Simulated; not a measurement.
Cell and atoms:

```
Lu Hf O
1.0
     4.26782    0.00000    5.27156
    -5.16092    5.21212    0.00534
    -5.16092   -5.21212    0.00534
Lu Hf O
1 7 16
Direct
  0.00000 0.00000 0.00000
  0.00196 0.49807 0.50374
  0.08596 0.06749 0.57349
  0.08303 0.57185 0.07510
  0.58385 0.60782 0.53266
  0.58451 0.11122 0.03403
  0.50080 0.53776 0.96257
  0.50040 0.03792 0.46077
  0.28314 0.19491 0.90670
  0.27089 0.68908 0.41205
  0.80312 0.64626 0.87646
  0.81795 0.16338 0.38108
  0.31125 0.41751 0.62244
  0.32233 0.91515 0.12909
  0.76618 0.94290 0.64172
  0.77304 0.45331 0.16327
  0.62610 0.85267 0.99516
  0.64092 0.35673 0.49557
  0.44153 0.56980 0.21368
  0.44752 0.06953 0.71421
  0.94750 0.74773 0.54654
  0.93834 0.25754 0.04104
  0.14500 0.02833 0.33278
  0.13732 0.52724 0.82319
```

What crystal do these data define?

Answer. The solid is LuHf$_{7}$O$_{16}$. Apart from translations it has no symmetry (space group P1). Counting shared atoms by their share gives 1 Lu, 7 Hf, 16 O, or 24 atoms. Each Lu atom is coordinated by seven O at 2.15 to 2.33 Å. Each Hf has seven O at 2.02 to 2.28 Å. Some metal-metal contacts may not be counted. The bonds build a three-dimensional framework.

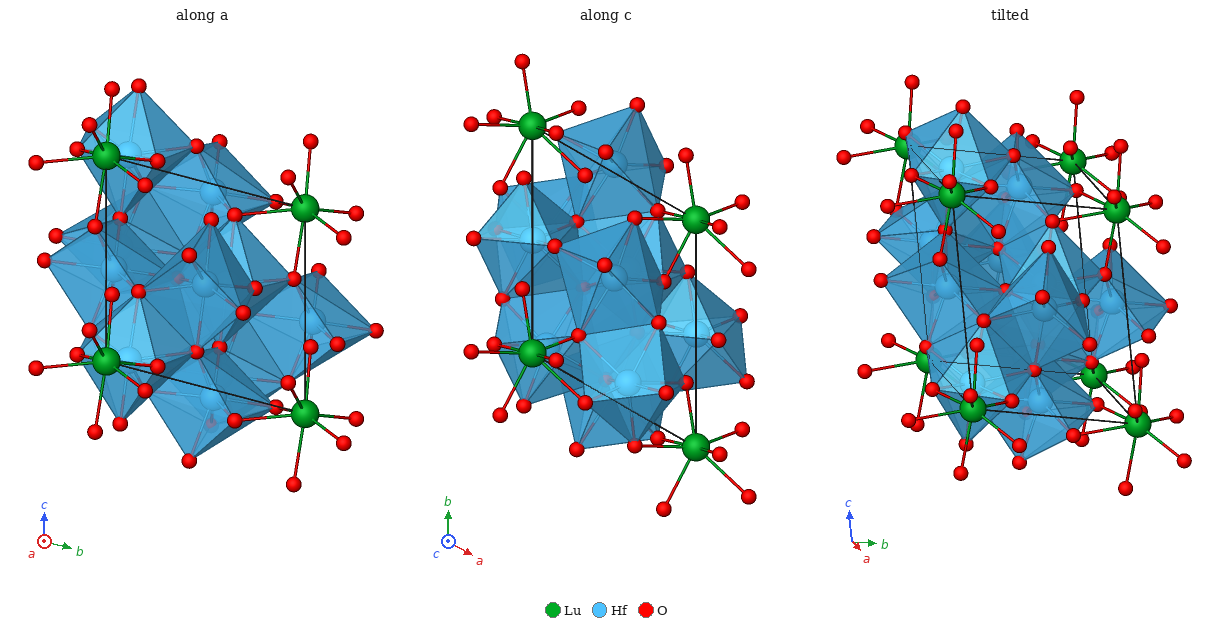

Drawn in the polyhedral manner and seen along the a axis, along the c axis and slightly off an axis. The frame is the simulation cell; atoms at its boundary are shown with their periodic copies. Some atoms of the next cells are drawn as well. Colours: lutetium green, hafnium blue, oxygen red.

Its origin is a structure listed in the Materials Project, repeated into a supercell with a point defect put in. The atoms were relaxed in a fixed cell with the program, DFT PBE, scalar-relativistic, plane waves, PAW.

Timing: the PBE relaxation behind this (24 atoms in its input) took 2.5 min of wall time on 8 threads of Arm Neoverse V1, with a peak memory of 2.1 GiB. Command: `dft run input.yaml --threads 8 --pin off --max-ram 16384MiB --backend cpu --events-out ev --progress --plain --runs-dir out`. The host was shared, so the time is rough. The program was a development build.
